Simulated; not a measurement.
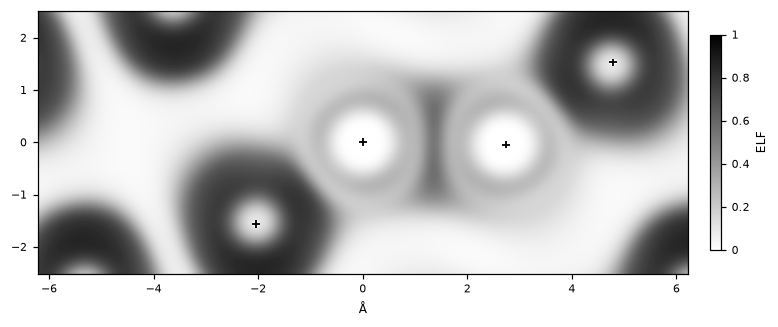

The electron localisation function on a plane through atoms (crosses mark nuclei in the plane).

Method: DFT PBEsol, plane waves, PAW.

Candidates:
A. InSe, a = 11.74 Å, b = 4.11 Å, c = 4.61 Å, α = 90.00°, β = 110.30°, γ = 90.00°. Space group C2/m.
B. CaTiO3, a = 5.34 Å, b = 5.34 Å, c = 15.17 Å, α = 90.00°, β = 90.00°, γ = 120.00°. Space group R-3; a structure from a database of computed crystals, not necessarily the ambient phase; computed without spin polarisation.

Which candidate gave the map?

Candidate A: InSe on the (010) plane of the conventional cell, which holds In and Se. In–Se (2.58 Å): the ELF is about 0.50 at the midpoint. In–In (2.74 Å): the ELF reaches about 0.55 near the midpoint.

Run times: of two timed runs behind this, the shorter needed 9.4 s of wall time and the longer 17 s, on one thread of Arm Neoverse V1 or Intel Xeon 6975P-C (Granite Rapids). Shared hosts; development build.
